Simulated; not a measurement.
Input file:

```
crystal:
  lattice:
    - [3.864, 0.0, 0.0]
    - [0.0, 3.864, 0.0]
    - [0.0, 0.0, 3.864]
  atoms:
    - { symbol: Hg, position: [0.0, 0.0, 0.0] }
    - { symbol: La, position: [0.5, 0.5, 0.5] }
hamiltonian:
  xc: pbe
  pseudopotentials: { kind: paw }
kpoints:
  mp_grid: { grid: [7, 7, 7] }
scf:
  occupations: { method: fermi_dirac, width: 0.05 }
output:
  forces: true
  stress: true
  eigenvalues: true
  write_density: true
  write_potential: true
  elf: true
  volumetric_format: npy
```

Launched as:

```sh
dft run input.yaml --threads 2 --pin off --max-ram 5120MiB --backend cpu --events-out ev --progress --plain --runs-dir out
```

Below, planes, directions and counts refer to the conventional cell (a = 3.86 Å, b = 3.86 Å, c = 3.86 Å, α = 90.00°, β = 90.00°, γ = 90.00°).

Space group Pm-3m; computed pressure about 2 GPa in this cell.

Level of theory: Kohn-Sham DFT of a periodic cell, PBE, built-in PAW.

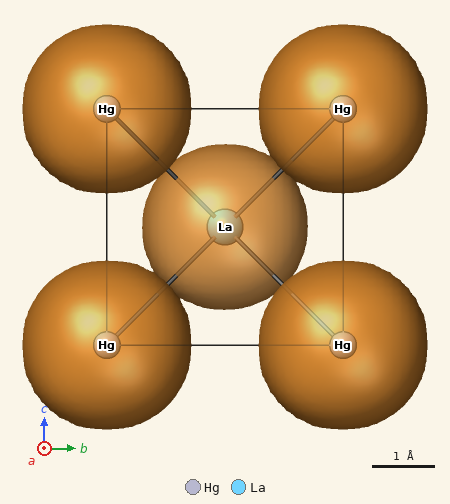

LaHg. Isosurface of the valence pseudo-density at 0.2 e/Å³ (orange), seen along the a axis. Sticks mark near contacts.

The density is the valence pseudo-density of a PAW calculation; it isn't the true density close to the nuclei.

### What does this surface tell about the bonding?

At this value the density breaks into separate islands; it holds about 85 % of the electrons treated as valence (semicore included). It bridges none of the near contacts. It is pinched off along the shortest La–Hg (3.35 Å) contacts. On the grid the lowest density along these lines, outside the cores, is 0.15 e/Å³ (La–Hg, 3.35 Å).

### Does the calculation make it a metal, or give it a gap?

It has no gap at the Fermi level in this calculation.

The PBE single point behind this (2 atoms in its input) needed 1.3 s (wall time) on 2 threads of Arm Neoverse V1, with a peak memory of 0.33 GiB. The host was shared, and the program was a development build.
